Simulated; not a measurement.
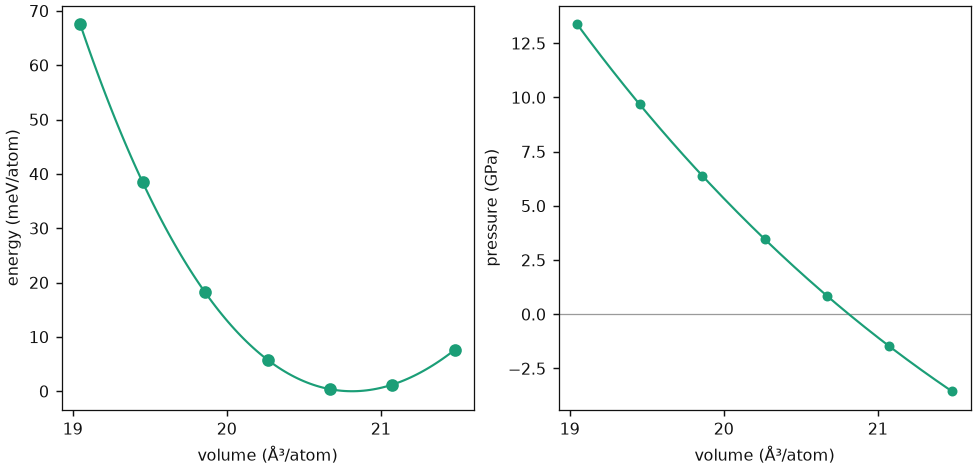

The picture above shows the energy and pressure against volume for PtSe₂, space group P-3m1 (No. 164).

Structure:
```
CELL_PARAMETERS angstrom
3.72400 0.00000 0.00000
-1.86200 3.22508 0.00000
0.00000 0.00000 5.06200
ATOMIC_POSITIONS crystal
Pt 0.00000 0.00000 0.00000
Se 0.66667 0.33333 0.75000
Se 0.33333 0.66667 0.25000
```

Method: plane-wave DFT, no spin polarisation; energies at scaled volumes of the given cell, shape and fractions fixed, counted from the fit's minimum, third-order Birch-Murnaghan fit. Level: PBE with D3(BJ).

```
       setting        value
        k mesh        8×8×5
   occupations  Fermi–Dirac
smearing width      0.05 eV
    potentials   built-in PAW
   wave cutoff       420 eV
density cutoff      1680 eV
```

> What equilibrium volume and bulk modulus follow from the curve?

A third-order Birch–Murnaghan fit gives V0 = 20.81 Å³/atom, B0 = 122 GPa and B′ = 4.9.

> Read off the course of the pressure.

It falls from 13.37 GPa at volume 19.05 Å³/atom to −3.55 GPa at 21.48 Å³/atom, and changes sign near 20.82 Å³/atom.

Limits of the calculation: spin-orbit coupling left out, heavy elements; the atomic fractions, and in a volume scan the shape, are frozen while scaling, which makes layered, chain and framework solids too stiff.

Time and hardware: the PBE+D3(BJ) equation of state behind this (3 atoms in its input) took 12 s of wall time on 2 threads of Arm Neoverse V2. The host was shared, so the time is rough. The program was a development build.
